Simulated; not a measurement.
```
Ge
1.0
     3.96772    0.00000    0.00000
    -1.98386    3.43615    0.00000
     0.00000    0.00000   10.76894
Ge
4
Cartesian
  1.9839 1.1454 4.4675
  0.0000 2.2908 9.8520
  0.0000 0.0000 5.1416
  0.0000 0.0000 10.5261
```

Space group P6₃mc; a cell that goes back to a database of computed crystals (as listed there, or changed since), not necessarily the ambient phase.

Theory: Kohn-Sham DFT of a periodic cell, LDA, built-in PAW.

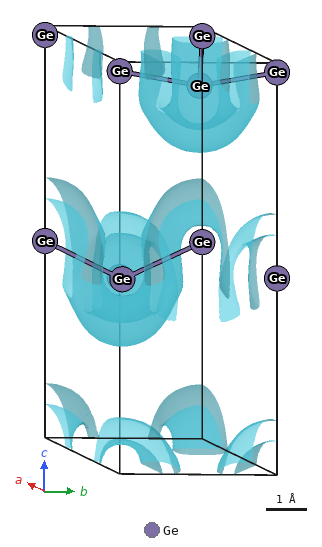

Ge. Isosurface of the ELF at 0.55 (cyan), seen at an oblique angle. Core shells and regions of very low density are left out. Sticks mark near contacts.

Core electrons are frozen (PAW), and the valence fields are smoothed inside the atomic spheres.

> Where are the electrons localised?

The ELF exceeds this value in sheets that run through the cell in two directions, counted in one cell of 4 atoms. Any copies at cell faces, edges or corners count once. There are no localised bonds or lone pairs at this value.

Values along some short contacts:
Ge–Ge (2.39 Å): the ELF peaks at about 0.70 between the atoms.

Timing: the LDA single point behind this (4 atoms in its input) took 8.6 s (wall time) on 2 threads of Intel Xeon at 2.5 GHz (Skylake/Cascade Lake), with a peak memory of 0.4 GiB. The host was shared, so the time is rough. The program was a development build.
